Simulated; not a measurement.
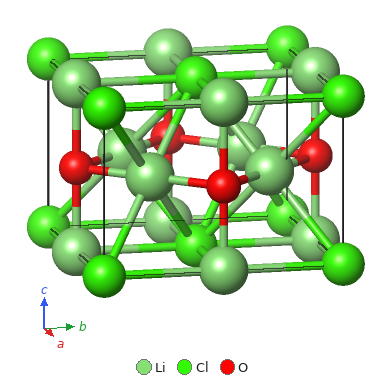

Ball-and-stick drawing of the structure, looking slightly off an axis. The lines enclose the conventional unit cell; boundary atoms appear with their images.

Li$_{3}$ClO, space group Cmmm (No. 65), a = 5.385 Å, b = 5.501 Å, c = 3.849 Å, α = 90.00°, β = 90.00°, γ = 90.00°. The structure comes from a structure listed in the Materials Project. The cell was then strained or its atoms displaced on purpose. It went into a calculation with the program.

This one geometry was computed with an electronic-structure code (DFT, plane waves, PAW) at three levels of theory: r2SCAN, PBE and HSE06. It was relaxed with r2SCAN and then strained.

### Which level gives the highest pressure at this volume, and what does that say about its equilibrium volume?

Highest: PBE (1.6 GPa), which points to the largest equilibrium volume. Lowest, with the smallest volume: r2SCAN (0.1 GPa) and HSE06 (-0.1 GPa). Levels within 0.5 GPa of each other can't be told apart.

### How does the band gap change with the level of theory?

PBE: a gap of 4.85 eV, indirect, though the smallest direct gap is only 2 meV larger; r2SCAN: a gap of 5.57 eV, indirect, though the smallest direct gap is only 3 meV larger; HSE06: a gap of 6.39 eV, indirect, though the smallest direct gap is only 3 meV larger.

### Collect the results in a table.

| level | cutoff (eV) | k-mesh of the run's cell | gap (eV) | pressure (GPa) |
| --- | --- | --- | --- | --- |
| r2SCAN | 500 | 6×6×6 | 5.57 | 0.1 |
| PBE | 420 | 6×6×6 | 4.85 | 1.6 |
| HSE06 | 420 | 4×4×4 | 6.39 | -0.1 |

Gaps are taken on the k-mesh, the band path or extra points of each run.

Wall times with 5 atoms in the input: PBE single point, 1.2 s; r2SCAN single point, 2.9 s; HSE06 single point, 18 s. They ran on 4 threads of Arm Neoverse V1. Launch command: `dft run input.yaml --threads 4 --pin off --max-ram 4608MiB --backend cpu --events-out ev --progress --plain --runs-dir out`. Each time covers all that its run computed. The hosts were shared with other jobs. The program was a development build.
